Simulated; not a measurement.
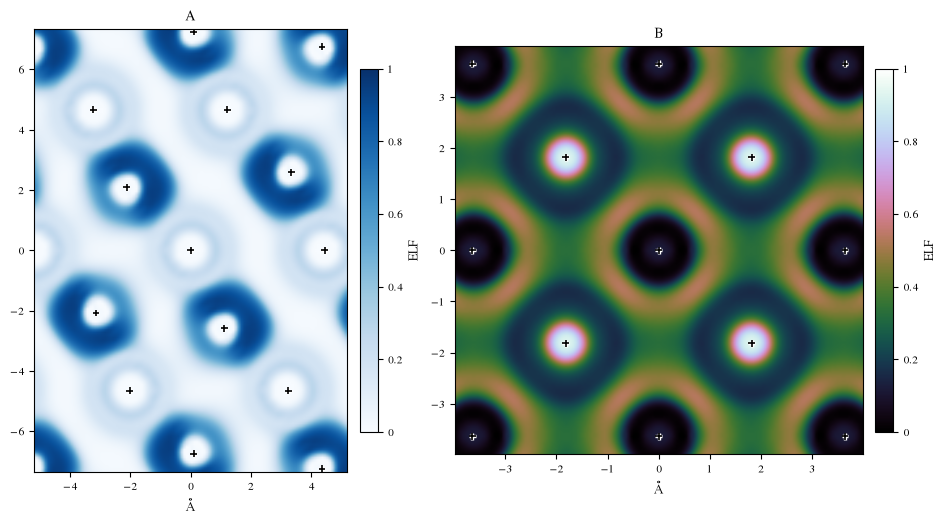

The electron localisation function of 2 systems, each on a plane through atoms (crosses mark nuclei in the plane).

All numbers below come from DFT r2SCAN, scalar-relativistic, plane waves, PAW.

System 1: AlCu$_{3}$, the (011) plane of the calculation cell. Space group Pm-3m; a cell that goes back to a database of computed crystals (as listed there, or changed since), not necessarily the ambient phase; computed without spin polarisation.

System 2: InP$_{3}$, the (110) plane of the conventional cell. Space group R-3m; changed on purpose from its base cell (strain +0.080 along x and y, -0.040 along z, atoms carried along); not relaxed (largest force 0.9 eV/Å); computed pressure about −8 GPa in this cell.

> Which map belongs to which system?

Panel A is system 2, InP$_{3}$: the plane holds In and P. In–P (2.82 Å): the ELF peaks at about 0.95 in the valence shell of P, 1.0 Å from its nucleus, and drops to about 0.20 between the two atoms. Panel B is system 1, AlCu$_{3}$: the plane holds Al and Cu. Al–Cu (2.58 Å): the ELF is about 0.40 at the midpoint.

Cost: of two timed runs behind this (r2SCAN single point; inputs of 8 atoms), the shorter needed 21 s of wall time and the longer 43 s, on 2 threads of Arm Neoverse V1 or Intel Xeon Platinum 8259CL (Skylake/Cascade Lake). The hosts were shared, and the program was a development build.
